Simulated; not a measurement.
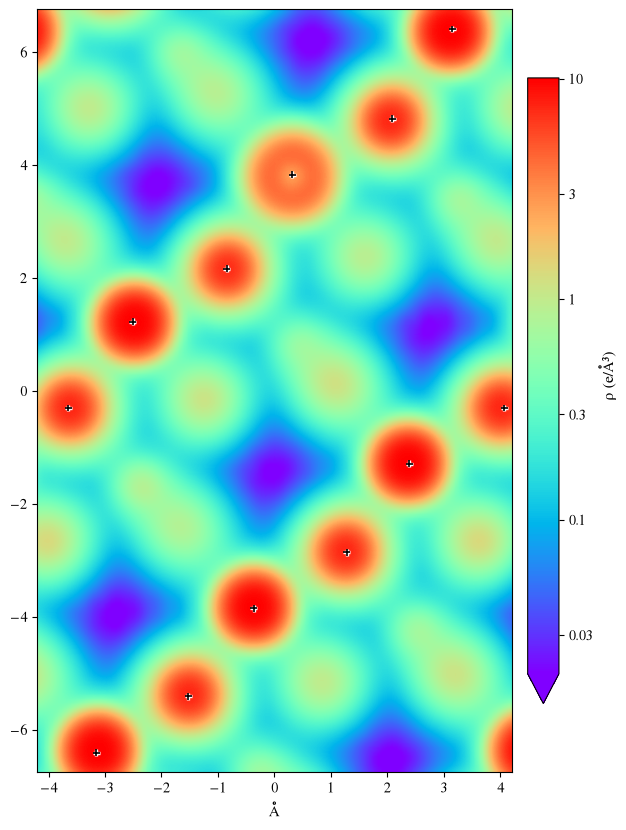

The valence electron density on a plane through atoms (crosses mark nuclei in the plane).

Computed with DFT PBE, scalar-relativistic, plane waves, PAW.

Candidates:
A. Si₁₅SnC₁₆ (cell with a defect), a = 7.59 Å, b = 7.59 Å, c = 7.59 Å, α = 109.47°, β = 109.47°, γ = 109.47°. 
B. SrZn₁₅S₁₆ (cell with a defect), a = 9.43 Å, b = 9.43 Å, c = 9.43 Å, α = 109.47°, β = 109.47°, γ = 109.47°. 
C. ZrTi₉O₂₀ (cell with a defect), a = 7.72 Å, b = 7.72 Å, c = 7.72 Å, α = 102.18°, β = 113.24°, γ = 113.24°. Computed without spin polarisation.

Q: Which system is this?

A: Candidate C: ZrTi₉O₂₀ on the (101) plane of the calculation cell, which holds Zr, Ti and O. Ti–O (1.93 Å): ρ is about 0.76 e/Å³ halfway. Zr–O (2.03 Å): ρ at the midpoint is about 0.78 e/Å³.

Timing: 3 timed runs behind this (PBE relaxation; inputs of 30 to 32 atoms) took 8.1 to 27 s of wall time each, on 8 threads of Arm Neoverse V1 or Arm Neoverse V2. The hosts were shared, and the program was a development build.
